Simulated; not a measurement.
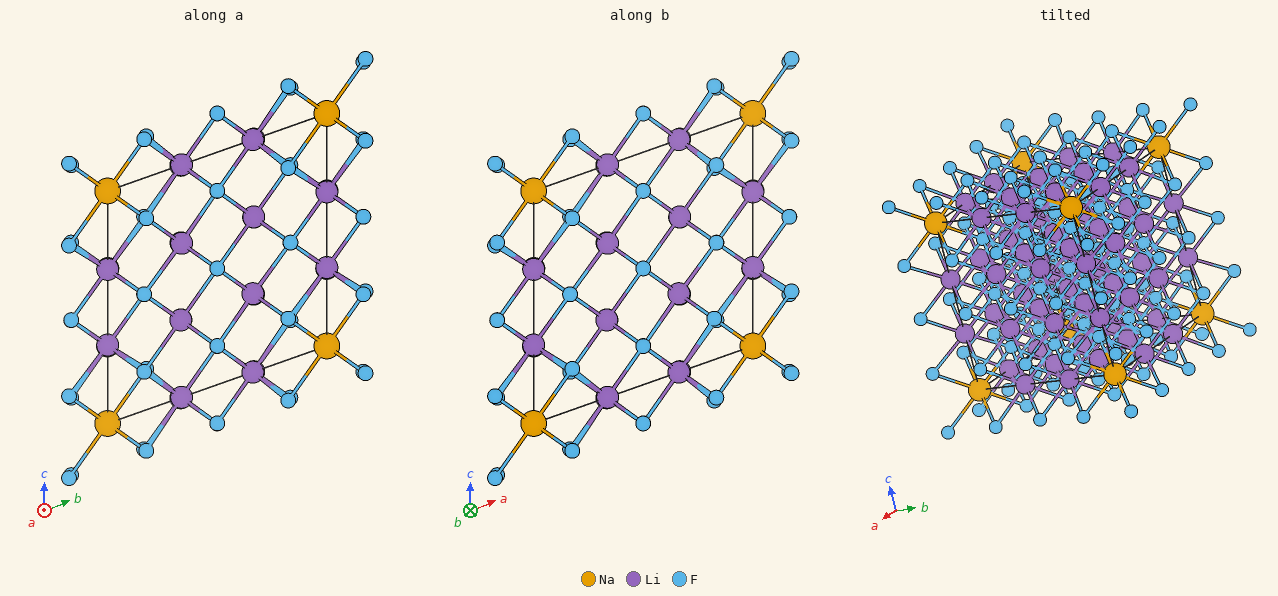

An orthographic ball-and-stick view of the structure, along the a axis, along the b axis and slightly off an axis. One simulation cell is framed, with atoms on its boundary repeated. A few atoms beyond the faces are included.

Cell dimensions are a = 8.545 Å, b = 8.545 Å, c = 8.545 Å, α = 60.00°, β = 60.00°, γ = 60.00°.

The composition is NaLi$_{26}$F$_{27}$.

**Identify the Bravais lattice.**

Face-centred cubic.

**Which atoms are bonded to Na?**

Each Na has six F in an octahedral arrangement at about 2.1 Å.

**Describe the coordination of Li.**

Each Li has six F in an octahedral arrangement at about 1.9 to 2.0 Å.

**What is the topology of the bonding, in broad terms?**

The bonds build a three-dimensional framework.

Its origin is a structure as deposited in the Crystallography Open Database, repeated into a supercell with a point defect put in. The atoms were relaxed in a fixed cell with DFT, PBE, plane-wave PAW, scalar-relativistic.

Time and hardware: the run behind this (54 atoms in its input) took 2 min (wall time) on one thread of Arm Neoverse V1, with a peak memory of 1 GiB. The host was shared with other jobs. The program was a development build.
